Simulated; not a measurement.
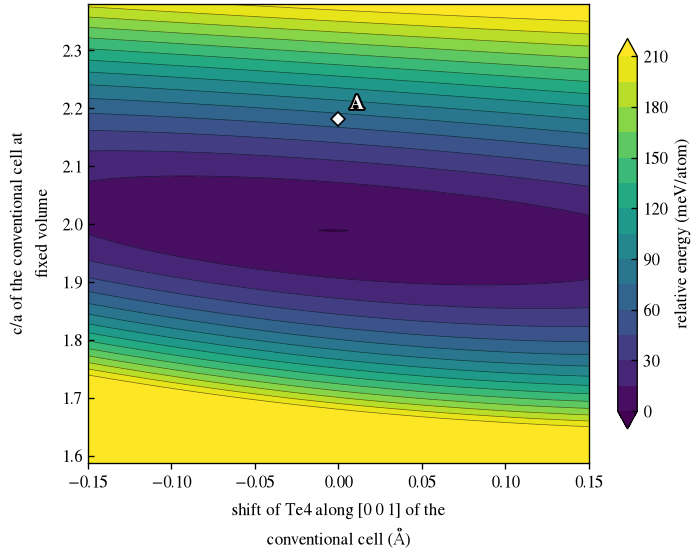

GeSb2Te4 (I-4m2, No. 119; 7 atoms in the cell). The energy is mapped over a free internal coordinate and the cell. The first coordinate is: shift of Te4 along [0 0 1] of the conventional cell, Cartesian (0 0 1), its symmetry partners moved as symmetry demands (measured in the relaxed cell); the second: c/a of the conventional cell at fixed volume. Nothing is relaxed (all other coordinates fixed). The grid has 5 × 5 points. Points are written as (first, second). Energies: meV/atom, counted from the lowest grid point. Method: DFT PBE, scalar-relativistic, plane waves, PAW. Settings: cutoff 420 eV, k-mesh 10×10×10, gaussian smearing 0.15 eV, no spin polarisation.

The picture shows filled contours, one colour for all values above the top of the scale, the point A. Between grid points the surface is interpolated.

Q: Which way does the force act at A, and how strong is it?

A: A, at (0.000 Å, 2.182), is not a stationary point. The computed force is 130 meV/atom for each Å towards smaller values of the first coordinate and 630 meV/atom for each unit towards smaller values of the second coordinate.

PAW datasets: the set soft_1.

Cost: the run behind this (7 atoms in its input) took 29 min on 4 threads of Arm Neoverse N1. Launch command: `dft run input.yaml --threads 4 --pin off --max-ram 8192MiB --backend cpu --events-out ev --progress --plain --runs-dir out`. The host was shared, and the program was a development build.
